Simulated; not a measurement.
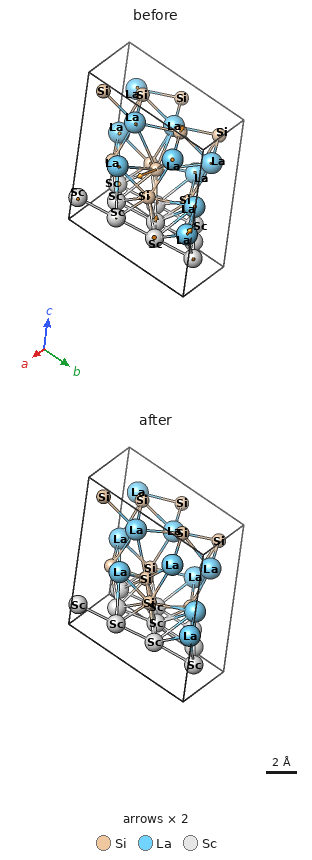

The structure of a defect cell of composition LaScSi before (top) and after (bottom) a relaxation, at one scale. The orange arrows give the displacements, magnified 2 times.

A ball-and-stick model of the cell of the calculation (origin shifted), seen slightly off an axis.

Atoms near the defect were shaken at random by about 0.03 Å in each direction, so part of the fall in energy undoes that.

Computed with DFT PBEsol, scalar-relativistic, plane waves, PAW.

The input:
```yaml
crystal:
  lattice:
    - [8.5584911385, -4.2792455693, 0.0]
    - [-4.2792455693, -8.5584911385, 0.0]
    - [-2.1396227846, 6.4188683539, -7.9661907341]
  atoms:
    - { symbol: Si, position: [0.0840012659, 0.4749220992, 0.3567829629] }
    - { symbol: La, position: [0.4775121158, 0.2775121158, 0.3550242316] }
    - { symbol: La, position: [0.8775121158, 0.0775121158, 0.3550242316] }
    - { symbol: La, position: [0.2775121158, 0.8775121158, 0.3550242316] }
    - { symbol: La, position: [0.6775121158, 0.6775121158, 0.3550242316] }
    - { symbol: La, position: [0.3224878842, 0.3224878842, 0.6449757684] }
    - { symbol: La, position: [0.7224878842, 0.1224878842, 0.6449757684] }
    - { symbol: La, position: [0.1224878842, 0.9224878842, 0.6449757684] }
    - { symbol: La, position: [0.5224878842, 0.7224878842, 0.6449757684] }
    - { symbol: La, position: [0.9224878842, 0.5224878842, 0.6449757684] }
    - { symbol: Sc, position: [0.0988969308, 0.1963982479, 0.9964200854] }
    - { symbol: Sc, position: [0.5, 0.0, 1.0] }
    - { symbol: Sc, position: [0.9, 0.8, 0.0] }
    - { symbol: Sc, position: [0.3, 0.6, 0.0] }
    - { symbol: Sc, position: [0.6960299307, 0.3979576658, -0.0023887299] }
    - { symbol: Sc, position: [0.7950344931, 0.0987477865, -1.91794e-05] }
    - { symbol: Sc, position: [0.2, 0.9, 0.0] }
    - { symbol: Sc, position: [0.6, 0.7, 0.0] }
    - { symbol: Sc, position: [0.9997404509, 0.5020933194, -0.0038673206] }
    - { symbol: Sc, position: [0.4, 0.3, 0.0] }
    - { symbol: Si, position: [0.28600243, 0.684083951, 0.7633077671] }
    - { symbol: Si, position: [0.681776527, 0.481776527, 0.7635530539] }
    - { symbol: Si, position: [0.081776527, 0.281776527, 0.7635530539] }
    - { symbol: Si, position: [0.481776527, 0.081776527, 0.7635530539] }
    - { symbol: Si, position: [0.881776527, 0.881776527, 0.7635530539] }
    - { symbol: La, position: [0.5183231264, 0.9178705072, 0.2380624381] }
    - { symbol: Si, position: [0.9150759578, 0.7230253149, 0.2364617104] }
    - { symbol: Si, position: [0.3178417586, 0.5111427555, 0.2345570246] }
    - { symbol: Si, position: [0.7110166298, 0.3165593066, 0.2361656693] }
    - { symbol: Si, position: [0.1222251358, 0.1282779901, 0.2410342862] }
basis:
  ecutwfc: 420
  xc_grid: 2
kpoints:
  mp_grid: { grid: [3, 3, 3], shift: [0.0, 0.0, 0.0] }
hamiltonian:
  xc: pbesol
scf:
  occupations: { method: gaussian, width: 0.05 }
output:
  forces: true
  stress: false
  eigenvalues: true
  write_density: true
  write_potential: true
  elf: true
  volumetric_format: npy
relax:
  adjacent_minimum: "off"
  f_tol: 0.03
  max_steps: 40
```

Run as
```bash
dft run input.yaml --threads 8 --pin off --max-ram 14336MiB --backend cpu --events-out ev --progress --plain --runs-dir out
```

> Summarise the run.

The largest move is that of Si1, 0.89 Å roughly along [1 −1 −1]. By element the largest moves are Si 0.89 Å, La 0.34 Å, Sc 0.29 Å. The cell doesn't change. Among the contacts that change: Si1–La2 4.216 → 3.355 Å, Si1–La10 3.831 → 4.535 Å, Si1–Sc11 3.551 → 2.848 Å, Si1–La8 3.837 → 4.479 Å. Over 7 accepted moves (8 points after the start) the energy falls by 1.779 eV per cell of the calculation. The largest force component goes from 2.2 to 0.015 eV/Å. The line search rejected the trial step at point 7 of the run, counted from 0.

The PBEsol relaxation behind this (30 atoms in its input) needed 5 min of wall time on 8 threads of AMD EPYC 7R32 (Zen 2), with a peak memory of 5.1 GiB. The host was shared with other jobs. The program was a development build.
